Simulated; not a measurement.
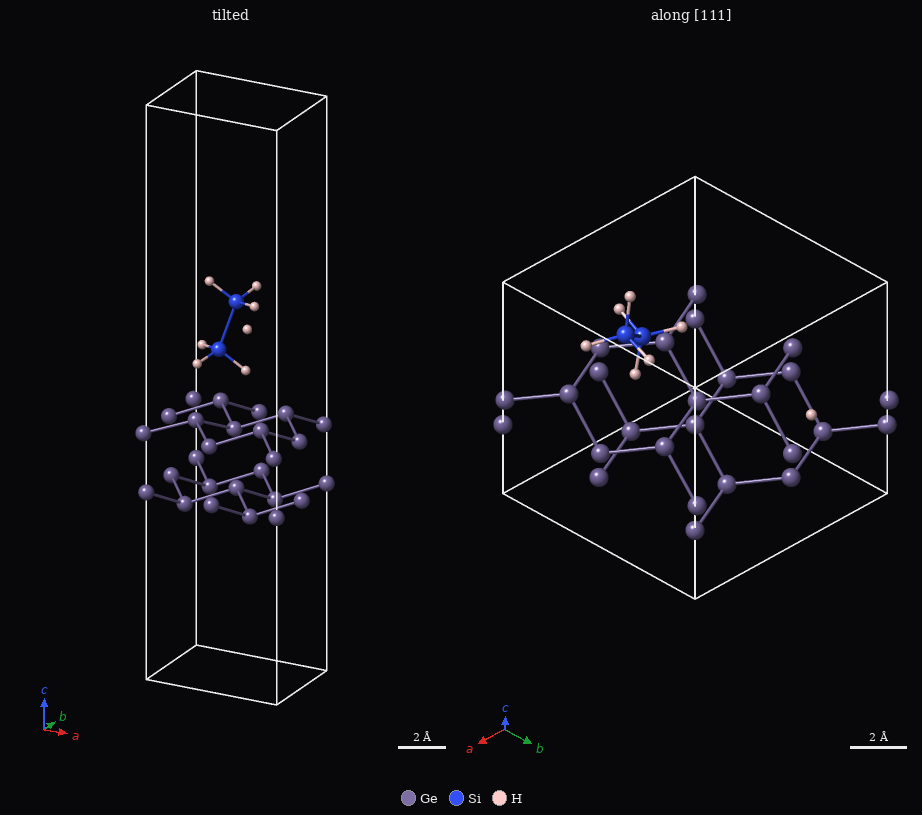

Ball-and-stick representation of a periodic structure, projected slightly off an axis and along [111]. Atoms at the boundary of the simulation cell (the box) are drawn once for each face, edge or corner they touch.

What can be read from this drawing?

Formula: SiGe$_{8}$H$_{3}$. Cell content: 2 Si, 16 Ge, 6 H, that is 2 formula units.

The starting point was a structure based on an entry of the Crystallography Open Database, from which, or from its relaxed cell, a slab was cut and an adsorbate added. The atoms were relaxed in a fixed cell with the program, DFT PBE+D3(BJ), scalar-relativistic, plane waves, PAW, but for eight held in place.

The PBE+D3(BJ) relaxation behind this (24 atoms in its input) needed 13 min of wall time on 4 threads of Arm Neoverse V2, with a peak memory of 4 GiB. The host was shared, so the time is rough. The program was a development build.
